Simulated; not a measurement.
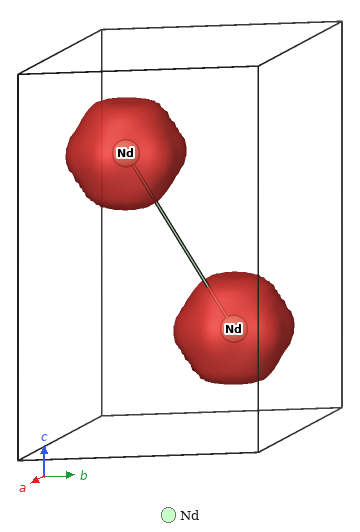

Nd. Isosurface of the spin density at +0.2 e/Å³ (red), seen slightly off an axis. Sticks mark near contacts.

Space group P6₃/mmc; computed pressure about −6 GPa in this cell; the SCF solution may not be the lowest one; no Hubbard U on the f states and no spin–orbit coupling; the program warned that an open shell was started evenly filled; spin-polarised.

The calculation used Kohn-Sham DFT of a periodic cell, LDA, built-in PAW.

The density is the valence pseudo-density of a PAW calculation; it isn't the true density close to the nuclei.

```yaml
crystal:
  lattice:
    - [3.72872, 0.00000, 0.00000]
    - [-1.86436, 3.22917, 0.00000]
    - [0.00000, 0.00000, 6.01775]
  atoms:
    - { symbol: Nd, position: [0.66667, 0.33333, 0.75000] }
    - { symbol: Nd, position: [0.33333, 0.66667, 0.25000] }
```

Where is the spin, and how is it ordered?

Answer. The largest spin moments sit on Nd: +3.8 μB (×2) in one cell of 2 atoms: parallel main moments (a ferromagnetic arrangement) in this solution. The cell of the calculation (2 atoms) carries 8.2 μB of net spin moment.

The LDA single point behind this (2 atoms in its input) took 14 s of wall time on 2 threads of Intel Xeon 6975P-C (Granite Rapids), with a peak memory of 0.4 GiB. Command: `dft run input.yaml --threads 2 --pin off --max-ram 5632MiB --backend cpu --events-out ev --progress --plain --runs-dir out`. The host was shared with other jobs. The program was a development build.
